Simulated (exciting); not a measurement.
**Energy of Tc along an even scaling of the cell**

System: Tc (Fm-3m, 1 atom in the cell).
Method: Kohn-Sham DFT of a periodic cell, PBE, all-electron LAPW+lo, shipped species files, no spin polarisation (exciting sodium).

The 7 runs differ only in the geometry, by an even scaling of the cell at fixed fractional positions. The structure derives from an entry of the Crystallography Open Database.

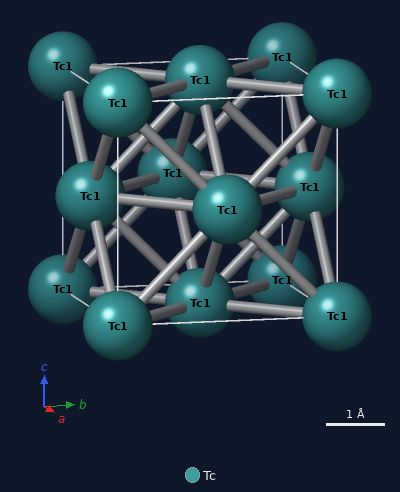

Figure 1. The structure of run 4 (ball-and-stick view of the cell 4 times as large as that of the calculation, set on its symmetry axes, seen slightly off an axis; atoms are numbered from 1 in the order of the input).

### Input of run 4
```
<input>
  <title>Tc</title>
  <structure speciespath="./" tshift="false">
    <crystal scale="1">
      <basevect>0.000000000000 3.684965943020 3.684965943020</basevect>
      <basevect>3.684965943020 0.000000000000 3.684965943020</basevect>
      <basevect>3.684965943020 3.684965943020 0.000000000000</basevect>
    </crystal>
    <species speciesfile="Tc.xml" rmt="2.3">
      <atom coord="0.000000000000 0.000000000000 0.000000000000"/>
    </species>
  </structure>
  <groundstate do="fromscratch" ngridk="12 12 12" rgkmax="9" gmaxvr="14" lmaxapw="10" lmaxmat="10" lmaxvr="8" xctype="GGA_PBE" stype="Fermi Dirac" swidth="0.00183747" nempty="12" ValenceRelativity="iora*" epsengy="1e-05" epspot="1e-05" maxscl="60" tforce="true" outputlevel="normal"/>
</input>
```

Command:
```bash
OMP_NUM_THREADS=1 exciting_smp
```

Lattice vectors (Å) and fractional positions of run 4:
```
   0.000000    1.950000    1.950000
   1.950000    0.000000    1.950000
   1.950000    1.950000    0.000000
Tc  0.000000  0.000000  0.000000
```

Run 2 has the same physical settings and fractional positions; its lattice vectors (Å) are:
```
   0.000000    1.923645    1.923645
   1.923645    0.000000    1.923645
   1.923645    1.923645    0.000000
```

### Results, with one run withheld

| run | volume per atom (Å³) | free energy per atom, from the lowest run given (meV) |
| --- | --- | --- |
| 1 | 13.940 | 23.80 |
| 2 | 14.237 | ? |
| 3 | 14.533 | 0.00 |
| 4 | 14.830 | 5.83 |
| 5 | 15.126 | 21.60 |
| 6 | 15.423 | 46.15 |
| 7 | 15.720 | 79.04 |

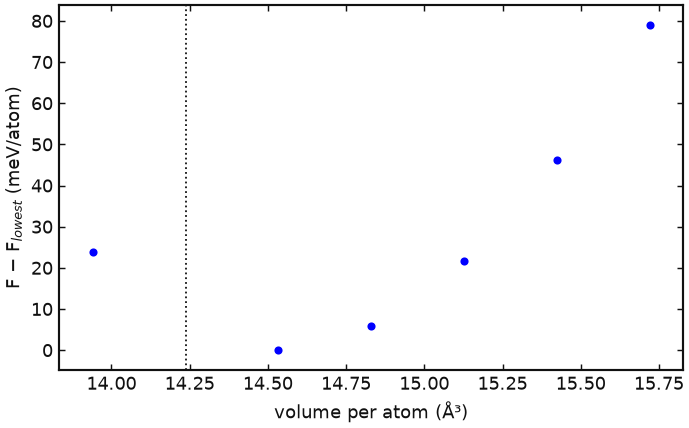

Figure 2. Free energy per atom of the runs given; the dotted line marks run 2.

Estimate the energy of run 2 from the others.

A cubic polynomial in V^(−2/3) (the Birch–Murnaghan form), fitted to the 6 runs given, misses them by at most 0.11 meV per atom. With x = V^(−2/3) − 0.16508 Å⁻², it reads F = 9.072 − 6207.1 x + 1.0613e+06 x² + 2.1265e+06 x³ (meV per atom). At run 2 it gives 5.58 meV per atom, and the run itself gives 5.37. The fit has its minimum at 14.525 Å³ per atom, where V d²F/dV² gives 299 GPa: the bulk modulus at this level, since symmetry fixes the shape and the positions.

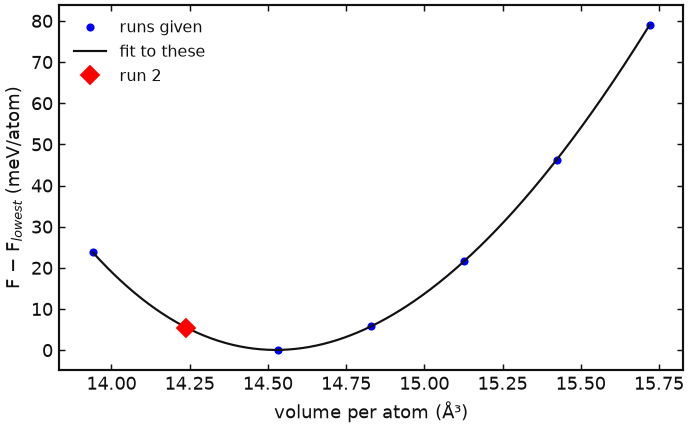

Figure 3. The fit and the withheld run.

### Some lines of the output (run 2)
```
[...]
 DOS at Fermi energy (states/Ha/cell)       :        31.93392808
 Absolute change in total energy   (target) :  0.240245E-03  ( 0.100000E-04)
 Total energy                               :     -4286.66619482
 Fermi energy                               :         0.52456503
 DOS at Fermi energy (states/Ha/cell)       :        31.93394230
 Absolute change in total energy   (target) :  0.678014E-04  ( 0.100000E-04)
 Total energy                               :     -4286.66619459
 DOS at Fermi energy (states/Ha/cell)       :        31.93395395
 Absolute change in total energy   (target) :  0.226314E-06  ( 0.100000E-04)
 Total energy                               :     -4286.66619408
 DOS at Fermi energy (states/Ha/cell)       :        31.93395417
 Absolute change in total energy   (target) :  0.506470E-06  ( 0.100000E-04)
 Total energy                               :     -4286.66619392
 DOS at Fermi energy (states/Ha/cell)       :        31.93395423
```

Wall times: PBE equation of state (6 runs), 17 to 20 s each; PBE single point, 18 s. They ran on one thread of Arm Neoverse V2. Each time covers all that its run computed. The hosts were shared, so the times are rough.
